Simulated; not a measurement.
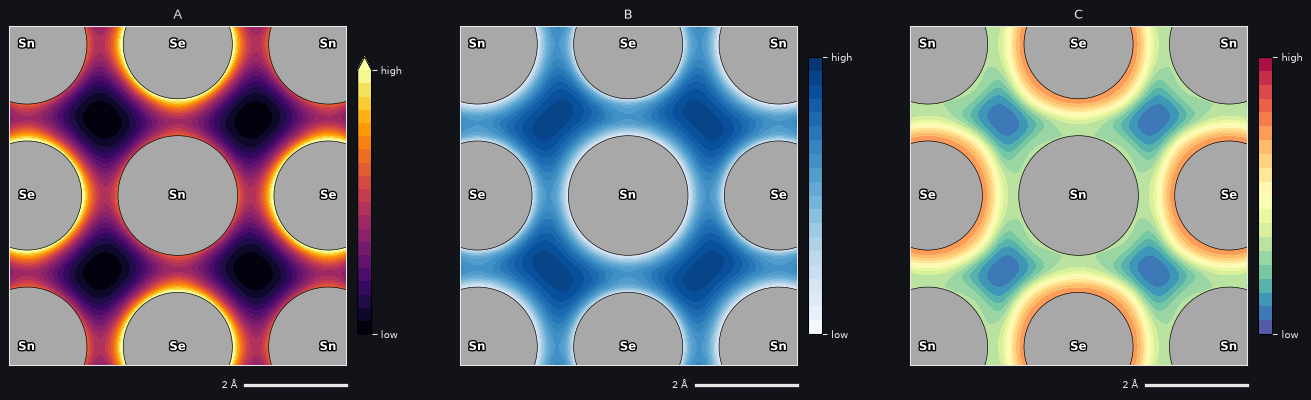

SnSe: 3 fields on the (010) plane of the standardised cell, with unlabelled colour scales. Grey discs cover the atomic cores.

Space group I4/mmm (the run itself found P4/nmm); a cell that goes back to a database of computed crystals (as listed there, or changed since), not necessarily the ambient phase; started from the database structure prototype, which need not be the ambient phase; computed pressure about 2 GPa in this cell.

Level of theory: DFT, PBE, plane waves, PAW.

```
Sn Se
1.0
     4.21934   -4.21934    0.00000
     4.21934    4.21934    0.00000
     0.00000    0.00000    5.99303
Sn Se
4 4
Cartesian
  0.0000 0.0000 0.0005
  4.2193 0.0000 0.0005
  2.1097 -2.1097 2.9960
  2.1097 2.1097 2.9960
  0.0000 0.0000 2.9959
  4.2193 0.0000 2.9959
  2.1097 -2.1097 0.0006
  2.1097 2.1097 0.0006
```

> The panels show electron localisation function, electrostatic potential energy of an electron and valence pseudo-density in some order. Assign them.

Panel A: valence pseudo-density. Panel B: electrostatic potential energy of an electron (low next to the atoms, rising into the space between them). Panel C: electron localisation function. From the grid: Sn–Se (2.98 Å): ρ at the midpoint is about 0.24 e/Å³; the ELF is about 0.40 at the midpoint.

The PBE single point behind this (4 atoms in its input) took 4.4 s (wall time) on 4 threads of Arm Neoverse N1, with a peak memory of 0.46 GiB. Launch command: `dft run input.yaml --threads 4 --pin off --max-ram 4608MiB --backend cpu --events-out ev --progress --plain --runs-dir out`. The host was shared with other jobs. The program was a development build.
